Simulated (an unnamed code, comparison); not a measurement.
System: Lu₂SiO₅ (monoclinic I2/c), space group C2/c (No. 15).

Calculation (unnamed code): density functional and related methods for the ideal system with static nuclei, beside a published experiment.

```json
{"setting": "method", "value": "PBE"}
{"setting": "wave cutoff", "value": "420 eV"}
{"setting": "k mesh", "value": "4x4x4"}
```

The measurement: X-ray diffraction; bulk crystal.

Describe the result: the comparison of calculated and measured values of the lattice constant. The cases: a+c; b; c.

The mean deviation, computed less measured, is 0.11 Å and the mean absolute deviation 0.11 Å; every computed value is too high. The values, computed (measured): a+c 12.48 (12.36); b 6.72 (6.64); c 10.38 (10.25).

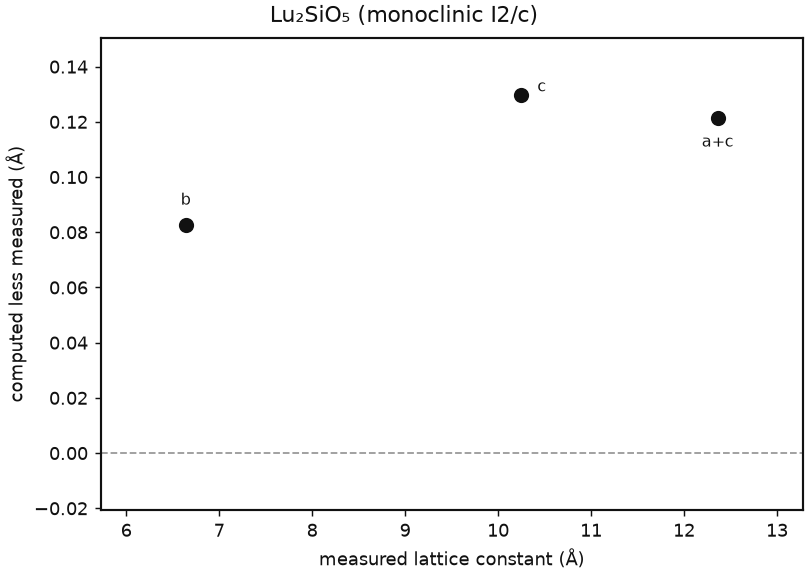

The deviations are plotted against the measured values.

Note: measured value quoted from an earlier experiment; about the measurement of a+c: Literature experimental value quoted for comparison; a second experiment gives 12.363; same length: the I2/c a axis is the vector a+c of the standard C2/c cell; about the measurement of b: Literature experimental value quoted for comparison; a second experiment gives 6.647; same quantity: the unique axis b is common to both settings; about the measurement of c: Literature experimental value quoted for comparison; a second experiment gives 10.255; same quantity: the c axis is common to the I2/c and C2/c settings.

Notes kept with the whole set of runs made for this paper; some concern runs or levels that aren't shown here:
- Cells, moduli and phonons were computed without spin-orbit coupling.

Timing: 6 of the runs behind this (unnamed code; inputs of 32 atoms) took 8.8 s to 3.5 min of wall time each (median 3.3 min), on 8 threads of Intel Xeon 6975P-C (Granite Rapids). For example: PBE single point, 8.8 s; PBE+D3(BJ) cell relaxation, 2.5 min; PBE cell relaxation, 3.5 min. The times give a sense of scale, and aren't a controlled comparison. The hosts were shared with other jobs. The unnamed code was a development build.
